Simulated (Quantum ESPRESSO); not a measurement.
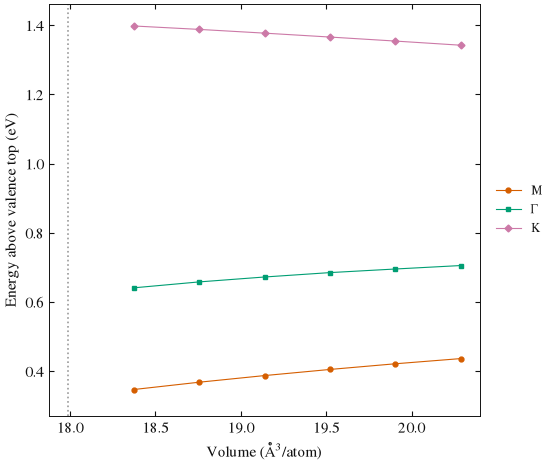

Lowest conduction level at each named k point, counted from the valence-band top at Γ. One run is left out (dotted line).

System: CdI2-type TiS₂, space group P-3m1 (No. 164), 3 atoms in the cell. The cell is scaled at fixed shape and fractional positions. At 19.14 Å³/atom, a = 3.412 Å, c = 5.695 Å (hexagonal axes). Computed with Quantum ESPRESSO: r2SCAN, SG15 PBE 1.2, no spin polarisation, no spin-orbit coupling, 6×6×3 k mesh, 952 eV cutoff.

| volume | M (eV) | Γ (eV) | K (eV) |
| --- | --- | --- | --- |
| 18.37 Å³/atom | 0.35 | 0.64 | 1.40 |
| 18.76 Å³/atom | 0.37 | 0.66 | 1.39 |
| 19.14 Å³/atom | 0.39 | 0.67 | 1.38 |
| 19.52 Å³/atom | 0.40 | 0.68 | 1.37 |
| 19.90 Å³/atom | 0.42 | 0.70 | 1.35 |
| 20.29 Å³/atom | 0.44 | 0.71 | 1.34 |

> What does the missing run, at 17.99 Å³/atom, give?

Fits through the other points against the logarithm of the volume give 0.33 eV at M, 0.63 eV at Γ and 1.41 eV at K (straight lines). The run itself gives 0.32, 0.62 and 1.41 eV, within 0.01 eV of the estimates.

> What are the deformation potentials dE/d ln V?

Straight lines against ln V have slopes of +0.9 eV at M, +0.7 eV at Γ and −0.5 eV at K.

The smallest gap over all k points computed is 0.13, 0.17, 0.20, 0.23, 0.26, 0.29 and 0.31 eV in turn; it lies up to 0.19 eV under the lowest value plotted. The potentials were made for another functional. LDA, GGA and most meta-GGA functionals understate gaps. A mesh with an odd division misses points of the zone boundary, where a smaller gap can lie.

Time and hardware: 7 timed runs behind this (r2SCAN single point; inputs of 3 atoms) took 1.7 to 2 min of wall time each (median 1.8 min), on 2 MPI ranks of Intel Xeon Platinum 8488C (Sapphire Rapids). Launch command: `OMP_NUM_THREADS=1 mpirun -n 2 pw.x -nk 2 -in pw.in > pw.out`. The hosts were shared with other jobs. The version of Quantum ESPRESSO was 7.5.
